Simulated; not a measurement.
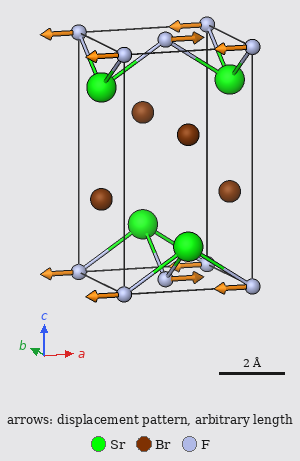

One vibrational mode of solid SrBrF at the zone centre. Displacements are drawn as orange arrows; their common scale and sign are arbitrary. Style: ball-and-stick. Shown: the cell of the calculation, slightly off an axis. Only the shorter bonds are drawn.

Theory: DFT PBE, scalar-relativistic, plane waves, PAW.

Input file:
```yaml
crystal:
  lattice:
    - [4.2387976368, 0.0, 0.0]
    - [0.0, 4.2387976368, 0.0]
    - [0.0, 0.0, 7.5793627601]
  atoms:
    - { symbol: Sr, position: [0.0, 0.5, 0.8173192337] }
    - { symbol: Sr, position: [0.5, 0.0, 0.1826807663] }
    - { symbol: Br, position: [0.5, 0.0, 0.6497250097] }
    - { symbol: Br, position: [0.0, 0.5, 0.3502749903] }
    - { symbol: F, position: [0.5, 0.5, 0.0] }
    - { symbol: F, position: [0.0, 0.0, 0.0] }
basis:
  ecutwfc: 420
kpoints:
  mp_grid: { grid: [6, 6, 4] }
hamiltonian:
  xc: pbe
scf:
  occupations: { method: gaussian, width: 0.05 }
output:
  eigenvalues: true
phonons:
  method: fd
  supercell: [1, 1, 1]
  amplitude: 0.02
  eigenvectors: true
  dielectric: false
```

Run as
```bash
dft run input.yaml --threads 2 --pin off --max-ram 5120MiB --backend cpu --events-out ev --progress --plain --runs-dir out
```

Frequencies are those without the non-analytic (LO–TO) term.

**Give the symmetry, activity and frequency of this mode.**

This is the E_g mode (doubly degenerate; one member of the set is drawn) at 262 cm⁻¹, optical level 9 of 10, counted from below, Raman-active by symmetry. The Sr and Br atoms hardly move; all motion is along a; atoms of one kind move against one another, with no net shift of their sublattice; it stretches the shortest F–Sr bonds (2.53 Å); the kinetic energy is shared as F 99 %, Sr 1 %.

Timing: the PBE phonon run behind this took 53 s on 2 threads of Arm Neoverse V1, with a peak memory of 0.54 GiB. The host was shared, and the program was a development build.
